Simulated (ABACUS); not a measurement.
## Energy of WB along an even scaling of the cell

System: WB (Cmcm, 4 atoms in the cell).
Method: Kohn-Sham DFT of a periodic cell, PBE, PseudoDojo NC SR 0.4.1 PBE standard, no spin polarisation (ABACUS 3.10.1).

The 7 runs differ only in the geometry, by an even scaling of the cell at fixed fractional positions. The structure derives from a Materials Project entry.

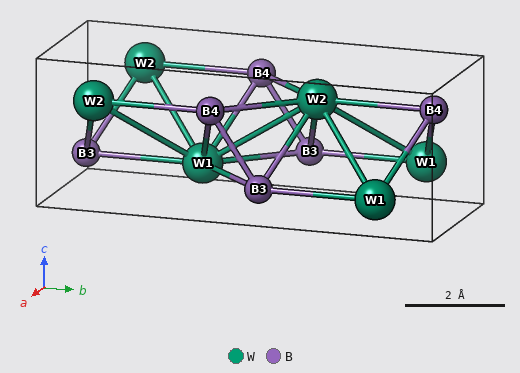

Figure 1. The structure of run 4 (ball-and-stick view of the cell 2 times as large as that of the calculation, set on its symmetry axes, seen slightly off an axis; atoms are numbered from 1 in the order of the input).

**Input of run 4**
```
INPUT_PARAMETERS
suffix              BW
calculation         scf
basis_type          pw
pseudo_dir          ./
symmetry            1
dft_functional      pbe
ecutwfc             76
pseudo_rcut         10
nspin               1
nbands              21
ks_solver           dav
smearing_method     fd
smearing_sigma      0.00367493
scf_thr             1e-08
scf_nmax            100
mixing_type         broyden
mixing_beta         0.7
cal_force           1
cal_stress          1
kpar                4
```

**File STRU of run 4**
```
ATOMIC_SPECIES
W 183.8400 W.upf
B 10.8100 B.upf

LATTICE_CONSTANT
1.8897261246

LATTICE_VECTORS
1.5809060600 -4.2411156800 0.0000000000
1.5809060600 4.2411156800 0.0000000000
0.0000000000 0.0000000000 3.0951265000

ATOMIC_POSITIONS
Direct

W
0.0
2
0.1446147700 0.8553852300 0.2500000000 1 1 1
0.8553852300 0.1446147700 0.7500000000 1 1 1

B
0.0
2
0.4389781600 0.5610218400 0.2500000000 1 1 1
0.5610218400 0.4389781600 0.7500000000 1 1 1
```

**File KPT of run 4**
```
K_POINTS
0
Gamma
9 9 9 0 0 0
```

Command:
```bash
OMP_NUM_THREADS=1 mpirun -np 4 abacus > log
```

Run 6 differs from it as follows:
```diff
-1.5809060600 -4.2411156800 0.0000000000
-1.5809060600 4.2411156800 0.0000000000
-0.0000000000 0.0000000000 3.0951265000
+1.6017098412 -4.2969262339 0.0000000000
+1.6017098412 4.2969262339 0.0000000000
+0.0000000000 0.0000000000 3.1358565195
```

**Results, with one run withheld**

```csv
run,volume per atom (Å³),"free energy per atom, from the lowest run given (meV)",pressure (GPa)
1,9.754,62.90,29.13
2,9.961,31.11,19.85
3,10.169,10.76,11.48
4,10.376,0.72,3.93
5,10.584,0.00,−2.89
6,10.791,?,?
7,10.999,22.96,−14.61
```

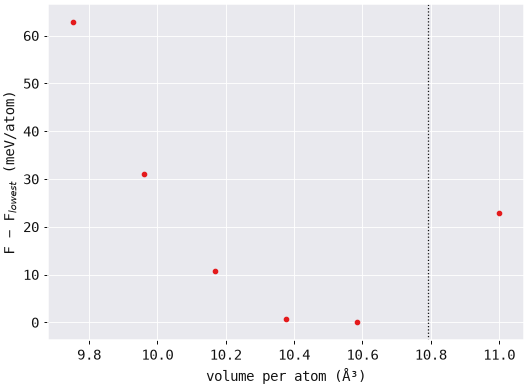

Figure 2. Free energy per atom of the runs given; the dotted line marks run 6.

Estimate the energy of run 6 from the others.

A cubic polynomial in V^(−2/3) (the Birch–Murnaghan form), fitted to the 6 runs given, misses them by at most 0.03 meV per atom. With x = V^(−2/3) − 0.21132 Å⁻², it reads F = 3.5208 + 3158.9 x + 5.8231e+05 x² + 3.2197e+05 x³ (meV per atom). At run 6 it gives 7.67 meV per atom, and the run itself gives 7.68. The slope of the fit gives a pressure −dF/dV of −8.95 GPa there, and the run prints −9.05 GPa. The two needn't agree exactly: the fit is approximate, and the printed stress carries an error of its own. The fit has its minimum at 10.496 Å³ per atom, where V d²F/dV² gives 342 GPa. Cell shape and fractional positions are held, so this is the stiffness under even scaling; the relaxed bulk modulus wasn't computed.

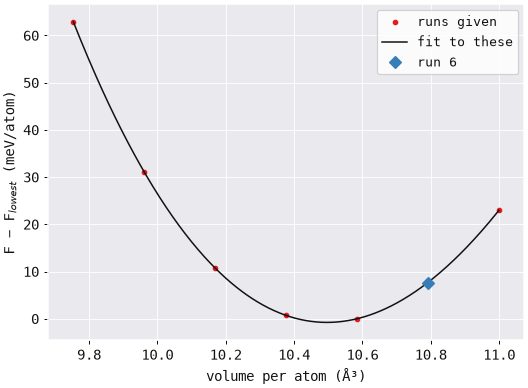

Figure 3. The fit and the withheld run.

**Some lines of the output (run 6)**
```
[...]
                             Volume (A^3) = 43.1646
 E_Fermi        1.5722693848         21.3918224236
 E_Fermi        1.4987447175         20.3914680052
 E_Fermi        1.5308312025         20.8280270299
 E_Fermi        1.5310870524         20.8315080469
 E_Fermi        1.5297104603         20.8127785503
 E_Fermi        1.5294721894         20.8095367081
 E_Fermi        1.5294832289         20.8096869079
 E_KS(sigma->0) -315.2767723927      -4289.5605515897
 E_Fermi        1.5294968701         20.8098725066
 final etot is -4289.5668316 eV
 EFERMI = 20.809872507 eV
 TOTAL-PRESSURE: -90.467240 KBAR
 !FINAL_ETOT_IS -4289.5668316075962139 eV
```

Notes: Spin–orbit coupling is left out, which matters for W.

Wall time of the runs with 4 atoms in the input: PBE equation of state (6 runs), 45 to 63 s each; PBE single point, 50 s. They ran on 4 MPI ranks of Intel Xeon Platinum 8259CL (Skylake/Cascade Lake). Each time covers all that its run computed. The hosts were shared, so the times are rough.
